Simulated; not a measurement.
# PbSe (Pm-3m): convergence with scf convergence dr2 threshold

Aim: find how far scf convergence dr2 threshold must go before the results for PbSe settle, at PBE. This setting moves, with any that are tied to it; all else stays.

Program: an electronic-structure code. These are calculated values, not measurements. Logs are shortened: lines on timing, memory, paths and dates and some standing lists are left out, and cuts for length are marked.

## Step 1: The crystal as given

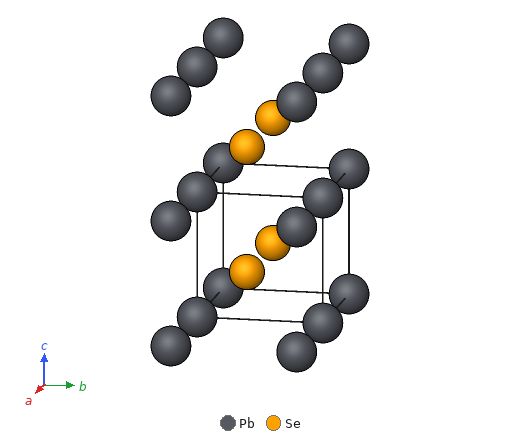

The structure, seen slightly off an axis (lead dark grey, selenium orange).

Measurements of this composition are mostly on another form, of space group No. 225.

## Step 2: With scf convergence dr2 threshold 0.01

input.yaml reads:

```yaml
crystal:
  lattice:
    - [3.784322, 0.0, 0.0]
    - [0.0, 3.784322, 0.0]
    - [0.0, 0.0, 3.784322]
  atoms:
    - { symbol: Pb, position: [0.0, 0.0, 0.0] }
    - { symbol: Se, position: [0.5, 0.5, 0.5] }
hamiltonian:
  xc: pbe
  pseudopotentials: { kind: paw }
kpoints:
  mp_grid: { grid: [6, 6, 6] }
scf:
  occupations: { method: cold, width: 0.1 }
  convergence: { dr2_threshold: 0.01 }
output:
  forces: true
  stress: true
  eigenvalues: true
```

Potentials or basis: built-in PAW.

Started as:

```sh
dft run input.yaml --threads 2 --pin off --max-ram 5632MiB --backend cpu --events-out ev --progress --plain --runs-dir out
```

It took 0.57 s on 2 threads of Arm Neoverse V2, shared host; peak memory 0.3 GiB.

Results:

```yaml
Free_energy: -17376.1333 eV
Pressure: -0.1 GPa
Band_gap_on_the_k_mesh: none (metal or under the smearing width)
```

## Step 3: With scf convergence dr2 threshold 0.001

Changes to input.yaml since step 2:

```diff
@@ -15,3 +15,3 @@
   occupations: { method: cold, width: 0.1 }
-  convergence: { dr2_threshold: 0.01 }
+  convergence: { dr2_threshold: 0.001 }
 output:
```

Potentials or basis: built-in PAW.

Started as:

```sh
dft run input.yaml --threads 2 --pin off --max-ram 5632MiB --backend cpu --events-out ev --progress --plain --runs-dir out
```

Run time: 0.57 s. Hardware: 2 threads of Arm Neoverse V2, shared host; peak memory 0.3 GiB.

What came out:

| Quantity | Value |
| --- | --- |
| Free energy | -17376.1333 eV |
| Pressure | -0.1 GPa |
| Band gap on the k mesh | none (metal or under the smearing width) |

## Step 4: With scf convergence dr2 threshold 0.0001

Changes to input.yaml since step 3:

```diff
@@ -15,3 +15,3 @@
   occupations: { method: cold, width: 0.1 }
-  convergence: { dr2_threshold: 0.001 }
+  convergence: { dr2_threshold: 0.0001 }
 output:
```

Started as:

```sh
dft run input.yaml --threads 2 --pin off --max-ram 5632MiB --backend cpu --events-out ev --progress --plain --runs-dir out
```

It took 0.62 s on 2 threads of Arm Neoverse V2, shared host; peak memory 0.3 GiB.

What came out:

```
Free energy            : -17376.1334 eV
Pressure               : -0.1 GPa
Band gap on the k mesh : none (metal or under the smearing width)
```

## Step 5: With scf convergence dr2 threshold 1e-05

Changes to input.yaml since step 4:

```diff
@@ -15,3 +15,3 @@
   occupations: { method: cold, width: 0.1 }
-  convergence: { dr2_threshold: 0.0001 }
+  convergence: { dr2_threshold: 1.0e-05 }
 output:
```

Started as:

```sh
dft run input.yaml --threads 2 --pin off --max-ram 5632MiB --backend cpu --events-out ev --progress --plain --runs-dir out
```

Wall time 0.64 s (2 threads of Arm Neoverse V2, shared host); peak memory 0.3 GiB.

What came out:

```
Free energy            : -17376.1334 eV
Pressure               : -0.1 GPa
Band gap on the k mesh : none (metal or under the smearing width)
```

## Step 6: With scf convergence dr2 threshold 1e-06

Changes to input.yaml since step 5:

```diff
@@ -15,3 +15,3 @@
   occupations: { method: cold, width: 0.1 }
-  convergence: { dr2_threshold: 1.0e-05 }
+  convergence: { dr2_threshold: 1.0e-06 }
 output:
```

Potentials or basis: built-in PAW.

Started as:

```sh
dft run input.yaml --threads 2 --pin off --max-ram 5632MiB --backend cpu --events-out ev --progress --plain --runs-dir out
```

It took 1.1 s on 2 threads of Arm Neoverse V2, shared host; peak memory 0.3 GiB.

It converged, with:

| Item | Value |
| --- | --- |
| Free energy | -17376.1334 eV |
| Pressure | -0.1 GPa |
| Band gap on the k mesh | none (metal or under the smearing width) |

## Step 7: With scf convergence dr2 threshold 1e-07

Changes to input.yaml since step 6:

```diff
@@ -15,3 +15,3 @@
   occupations: { method: cold, width: 0.1 }
-  convergence: { dr2_threshold: 1.0e-06 }
+  convergence: { dr2_threshold: 1.0e-07 }
 output:
```

Started as:

```sh
dft run input.yaml --threads 2 --pin off --max-ram 5632MiB --backend cpu --events-out ev --progress --plain --runs-dir out
```

Wall time 0.63 s (2 threads of Arm Neoverse V2, shared host); peak memory 0.3 GiB.

It converged, with:

- Free energy: -17376.1334 eV
- Pressure: -0.1 GPa
- Band gap on the k mesh: none (metal or under the smearing width)

## Step 8: With scf convergence dr2 threshold 1e-09

Changes to input.yaml since step 7:

```diff
@@ -15,3 +15,3 @@
   occupations: { method: cold, width: 0.1 }
-  convergence: { dr2_threshold: 1.0e-07 }
+  convergence: { dr2_threshold: 1.0e-09 }
 output:
```

Started as:

```sh
dft run input.yaml --threads 2 --pin off --max-ram 5632MiB --backend cpu --events-out ev --progress --plain --runs-dir out
```

Run time: 0.73 s. Hardware: 2 threads of Arm Neoverse V2, shared host; peak memory 0.3 GiB.

The run converged. Its results:

```yaml
Free_energy: -17376.1334 eV
Pressure: -0.1 GPa
Band_gap_on_the_k_mesh: none (metal or under the smearing width)
```

## Step 9: With scf convergence dr2 threshold 1e-11

Changes to input.yaml since step 8:

```diff
@@ -15,3 +15,3 @@
   occupations: { method: cold, width: 0.1 }
-  convergence: { dr2_threshold: 1.0e-09 }
+  convergence: { dr2_threshold: 1.0e-11 }
 output:
```

Potentials or basis: built-in PAW.

Started as:

```sh
dft run input.yaml --threads 2 --pin off --max-ram 5632MiB --backend cpu --events-out ev --progress --plain --runs-dir out
```

What it wrote:

```text
Warning: RAYON_NUM_THREADS=2 ignored (pool sized by the plan → 2); use --threads N
Engine: dft, aarch64-unknown-linux-gnu
Pseudopotentials: kind: paw
Pseudopotential: Pb, paw, valence charge 14, recommended cutoff 420 eV (normal), Pb.paw
Pseudopotential: Se, paw, valence charge 16, recommended cutoff 420 eV (normal), Se.paw
Functional definition: PBE
  parameter kappa = 0.804
  parameter beta = 0.06672455060314922
  exchange = pbe_x(kappa = kappa, mu = beta*pi^2/3)
  correlation = pbe_c(beta = beta)
Crystal: 2 atoms, lattice volume = 54.196 Å³
Basis set: ecut = 420 eV, 1021 PW (Γ), exchange–correlation on 54×54×54 points (8 copies of the dense FFT grid, shifted against one another)
Bands: 19, of which v1, the nominal top of the filled ones, is band 15 counted from 1 (14 counted from 0)
Symmetry: 48 space group operations
Space group: Pm-3m (ITA 221), of the structure as read, at distance tolerance 3.8e-5 Å
k-points: 20 of 216
Non-local potential: Pb, projectors of the file, l = 0: 2, l = 1: 2, l = 2: 2, l = 3: 2
Non-local potential: Se, projectors of the file, l = 0: 2, l = 1: 2, l = 2: 3, l = 3: 1
PAW form: soft (Blöchl's): semilocal exchange-correlation on the pseudo side does not see the compensation charge
PAW one-centre angular grid: Pb, 590 points (default); XC on 64 Gauss nodes
PAW one-centre angular grid: Se, 590 points (default); XC on 64 Gauss nodes
Initial density: superposition of atomic densities (neutral atoms: chi_scale 0, normalization atom), corrected by the library's trained network
Initial wavefunctions: pseudopotential atomic-orbital guess
Functional: x = pbe(κ = 0.804, μ = 0.2195149727645171), c = pbe(β = 0.06672455060314922)
SCF iter   1: F=—  HF=-17376.134172 eV  |F-HF|=—  |Δ(HF+E_count)|=         —  Δρ=8.89e-4  dr2=7.57e-4  ethr=1.77e-3  ⟨swp⟩=6.1  Hψ=1816  notcnv=0
preconditioner: auto → Resta (q_TF=auto, 2.472 Å⁻¹)  ε∞=3.2  [insulator: Δε(μ)=0.084 eV  Ē_g=15.352 eV  σ=0.100 eV  W_gap=0.58  n_scr=18 (ndim 8)  ℏωp=22.6 eV  f_vac=0.000  D(μ)=1.13/eV (n_scr^D=6)  ε∞_Penn≈3.2]
SCF iter   2: F=—  HF=-17376.133371 eV  |F-HF|=—  |Δ(HF+E_count)|=   8.01e-4  S|Δr|=    0.00e0  Δρ=4.66e-4  dr2=1.80e-4  ethr=2.52e-6  ⟨swp⟩=2.0  Hψ=809  notcnv=0
SCF iter   3: F=—  HF=-17376.133376 eV  |F-HF|=—  |Δ(HF+E_count)|=   5.26e-6  S|Δr|=    0.00e0  Δρ=1.80e-4  dr2=2.97e-5  ethr=6.00e-7  ⟨swp⟩=2.5  Hψ=661  notcnv=0
SCF iter   4: F=—  HF=-17376.133392 eV  |F-HF|=—  |Δ(HF+E_count)|=   1.55e-5  S|Δr|=    0.00e0  Δρ=6.84e-5  dr2=1.60e-6  ethr=9.91e-8  ⟨swp⟩=2.0  Hψ=439  notcnv=0
SCF iter   5: F=—  HF=-17376.133395 eV  |F-HF|=—  |Δ(HF+E_count)|=   3.02e-6  S|Δr|=    0.00e0  Δρ=1.25e-5  dr2=7.65e-8  ethr=5.35e-9  ⟨swp⟩=2.0  Hψ=684  notcnv=0
SCF iter   6: F=—  HF=-17376.133395 eV  |F-HF|=—  |Δ(HF+E_count)|=   3.46e-8  S|Δr|=    0.00e0  Δρ=7.55e-6  dr2=3.12e-8  ethr=2.55e-10  ⟨swp⟩=2.0  Hψ=683  notcnv=0
SCF iter   7: F=—  HF=-17376.133395 eV  |F-HF|=—  |Δ(HF+E_count)|=   1.31e-8  S|Δr|=    0.00e0  Δρ=1.26e-6  dr2=6.93e-10  ethr=1.04e-10  ⟨swp⟩=2.0  Hψ=679  notcnv=0
SCF iter   8: F=-17376.133395 eV  HF=-17376.133395 eV  |F-HF|=3.64e-12  |Δ(HF+E_count)|=  3.24e-10  S|Δr|=    0.00e0  Δρ=6.63e-8  dr2=1.42e-12  ethr=1.00e-12  ⟨swp⟩=4.2  Hψ=2064  notcnv=0
SCF 1 converged in 8 iterations: F = -17376.133395 eV  dr2 = 1.42e-12
SCF converged after 8 iterations
Stability not checked: this state was not tested for a lower state beside it, because cold or Methfessel-Paxton smearing, or corrected tetrahedra, fill the levels in a way that the test cannot read (fill_not_monotonic; see scf.lower_state_search)
Free energy (F): -17376.133395 eV
Harris-Foulkes:  -17376.133395 eV  (|F-HF|=3.64e-12)
Internal energy: -17376.132623 eV  (E = F + TS)
E sigma→0 (E₀):  -17376.133137 eV
Entropy (-TS):   -0.000771 eV (-0.386 meV/atom)
Fermi energy:    9.589670 eV
--- Per-component energies (eV) ---
  E_band       = -401.586014
  E_kinetic    = 404.764073
  E_local      = -3325.694708  (includes V_loc(G=0)·N_el)
  E_nonlocal   = -245.881912
  E_hartree    = 1554.018767
  E_xc         = -325.168299
  E_vxc        = -230.689756  (∫ρ·V_xc dr)
  E_paw        = -12314.721574  (= ΣΔE_a)
  E_vpaw       = -112.120696  (= ΣTr[D̂ρ^β])
  E_aug_tail   = -0.000551  (compensation charges beyond the density's cutoff)
  E_ewald      = -3123.448419
  E_smearing   = -0.000771  (= −TS)
  E_closure    = -0.000000  (closes the sum)
  Σ components = -17376.133395   (vs F -17376.133395, Δ=0.00e0)
--- Forces (eV/Å), atoms counted from 1 ---
  atom   1  Pb    -0.00000000     0.00000000     0.00000000
  atom   2  Se     0.00000000    -0.00000000    -0.00000000
  max |Σ_I F_I| component: 4.47e-30 eV/Å
--- Stress (GPa, compression-positive) ---
       -0.085815      -0.000000       0.000000
       -0.000000      -0.085815       0.000000
        0.000000       0.000000      -0.085815
  P = ⅓ Tr σ = -0.0858 GPa (-0.858 kbar)
--- Band table (eV; the first three rows and the last of 20) ---
  k-point 0: bands = ["-37.2337", "-37.2337", "-37.2337", "-37.2332", "-37.2332", "-7.4363", "-7.4363", "-7.2868", "-7.2868", "-7.2868", "-3.6583", "2.4708", "8.0534", "8.0534", "8.0534", "14.6668", "14.6668", "15.5891", "15.5891"]
  k-point 1: bands = ["-37.2337", "-37.2337", "-37.2337", "-37.2332", "-37.2331", "-7.4346", "-7.4075", "-7.2974", "-7.2974", "-7.2859", "-3.4583", "2.0711", "7.9565", "8.2875", "8.2875", "13.6329", "14.8812", "14.9530", "14.9530"]
  k-point 2: bands = ["-37.2338", "-37.2338", "-37.2337", "-37.2332", "-37.2328", "-7.4313", "-7.3503", "-7.3185", "-7.3185", "-7.2841", "-2.9540", "1.1433", "8.2881", "8.8732", "8.8732", "11.3422", "13.6521", "13.6521", "15.4876"]
  k-point 19: bands = ["-37.2340", "-37.2340", "-37.2340", "-37.2323", "-37.2323", "-7.3769", "-7.3769", "-7.3769", "-7.2464", "-7.2464", "-1.7331", "3.1139", "7.2125", "7.2125", "7.2125", "8.9391", "8.9391", "8.9391", "23.3108"]
```

Wall time 0.8 s (2 threads of Arm Neoverse V2, shared host); peak memory 0.3 GiB.

What came out:

```yaml
Free_energy: -17376.1334 eV
Pressure: -0.1 GPa
Band_gap_on_the_k_mesh: none (metal or under the smearing width)
```

## Step 10: The series at a glance

```tsv
scf convergence dr2 threshold	energy less the tightest run, at zero smearing (meV/atom)	SCF cycles	CPU time (s)	peak memory (GiB)
0.01	0.04	2	1	0.3
0.001	0.04	2	1	0.3
0.0001	0.01	3	1.1	0.3
1e-05	0.00	4	1.1	0.3
1e-06	0.00	5	1.7	0.3
1e-07	0.00	5	1.1	0.3
1e-09	0.00	7	1.3	0.3
1e-11	0.00	8	1.5	0.3
```

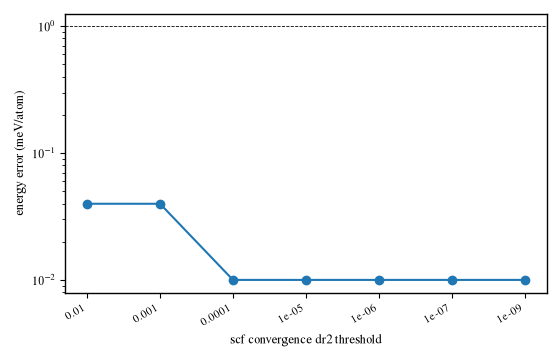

Size of the energy error against the tightest run, which is left out; errors under 0.01 meV/atom are drawn at 0.01, and the dashed line marks 1 meV/atom.

Against the tightest run, the energy stays within 1 meV/atom from 0.01 on. The tightest run that finished is the yardstick and may itself not be fully converged.
